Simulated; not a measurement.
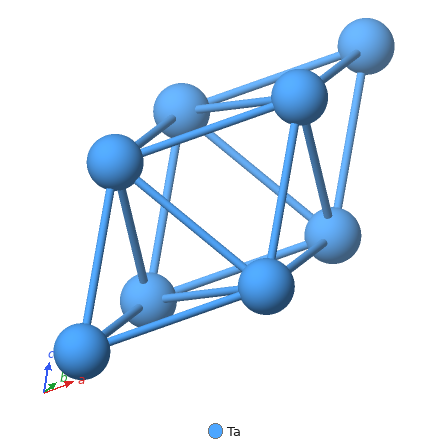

System: Ta, space group Fm-3m (No. 225). The picture shows the cell.

The given structure:
```yaml
crystal:
  lattice:
    - [0.00000, 2.11275, 2.11275]
    - [2.11275, 0.00000, 2.11275]
    - [2.11275, 2.11275, 0.00000]
  atoms:
    - { symbol: Ta, position: [0.00000, 0.00000, 0.00000] }
```

How it was computed, with an electronic-structure code: mode Grüneisen parameters, minus d ln(frequency) over d ln(volume), from cells at 0.98 and 1.02 times the rest volume with shape and atoms relaxed, modes matched by rank; plane waves with PAW datasets, Γ-centred k mesh. Level: PBE, no spin polarisation.

wave cutoff 420 eV; k mesh 20×20×20; occupations Fermi–Dirac; smearing width 0.15 eV; phonon method linear response; q mesh 2×2×2.

Describe the result: the mode Grüneisen parameters against frequency.

They run from 1.07 to 2.12; none is negative, so every mode shown stiffens under compression.

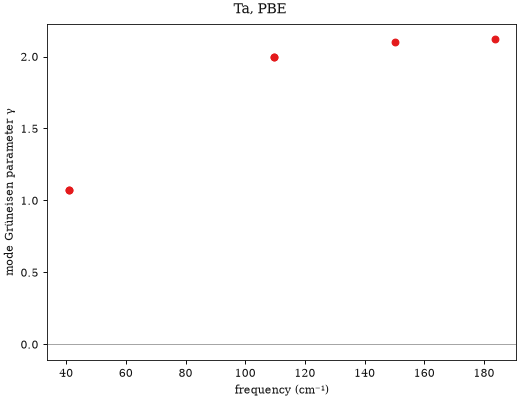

Caveats: levels loosely converged; metal sensitive to the k mesh; vibrations at or below zero.

Wall time of the runs: PBE single point (2 runs), 4.2 to 5.4 s each; PBE cell relaxation, 20 s; PBE phonon run (3 runs), 1.9 to 2.2 min each. They ran on one thread of Intel Xeon Platinum 8175M (Skylake/Cascade Lake). The times give a sense of scale, and aren't a controlled comparison. The hosts were shared, and the program was a development build.
